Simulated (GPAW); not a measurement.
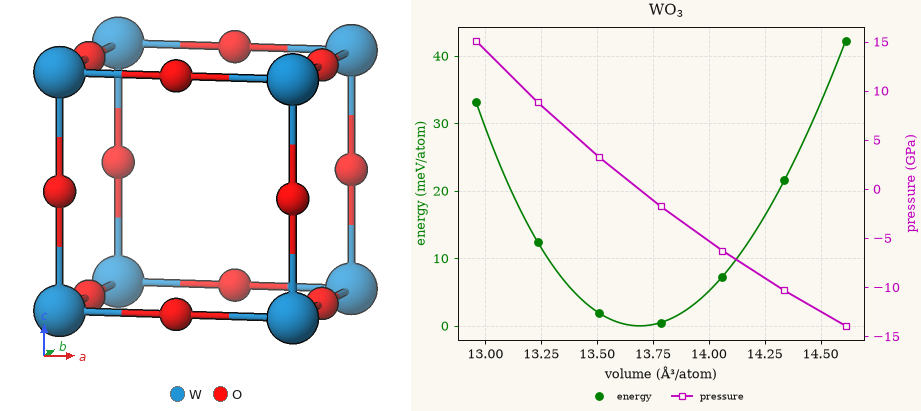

Plotted: energy and pressure against volume for WO₃, space group Pm-3m (No. 221). The conventional cell is drawn beside the plot.

Starting cell:
```yaml
crystal:
  lattice:
    - [3.80620, 0.00000, 0.00000]
    - [0.00000, 3.80620, 0.00000]
    - [0.00000, 0.00000, 3.80620]
  atoms:
    - { symbol: W, position: [0.00000, 0.00000, 0.00000] }
    - { symbol: O, position: [0.50000, 0.00000, 0.00000] }
    - { symbol: O, position: [0.00000, 0.50000, 0.00000] }
    - { symbol: O, position: [0.00000, 0.00000, 0.50000] }
```

How it was computed, with GPAW 26.7.0: PAW DFT in plane waves, on a grid or in atomic orbitals, no spin polarisation; energies at scaled volumes of the given cell, shape and fractions fixed, counted from the fit's minimum, third-order Birch-Murnaghan fit. Level: PBEsol.

- k mesh: 7×7×7
- occupations: Fermi–Dirac
- smearing width: 0.05 eV
- potentials: PAW data sets made by gpaw setup for the functional
- wave cutoff: 800 eV
- program settings: basis pw

### How stiff is the solid, and where is its volume at rest?

A third-order Birch–Murnaghan fit gives V0 = 13.69 Å³/atom, B0 = 246 GPa and B′ = 4.4.

### How does the pressure vary with volume?

It falls from 15.08 GPa at volume 12.96 Å³/atom to −13.93 GPa at 14.61 Å³/atom, and changes sign near 13.69 Å³/atom.

The computed values:

| volume (Å³/atom) | energy (meV/atom) | pressure (GPa) |
| --- | --- | --- |
| 12.96 | 33.21 | 15.08 |
| 13.23 | 12.45 | 8.83 |
| 13.51 | 1.91 | 3.23 |
| 13.79 | 0.47 | −1.78 |
| 14.06 | 7.25 | −6.28 |
| 14.34 | 21.54 | −10.32 |
| 14.61 | 42.20 | −13.93 |

Run time: a run of the PBEsol equation of state behind this (4 atoms in its input) needed 2 min on one thread of Intel Xeon 6975P-C (Granite Rapids). The host was shared with other jobs, which can slow a run.
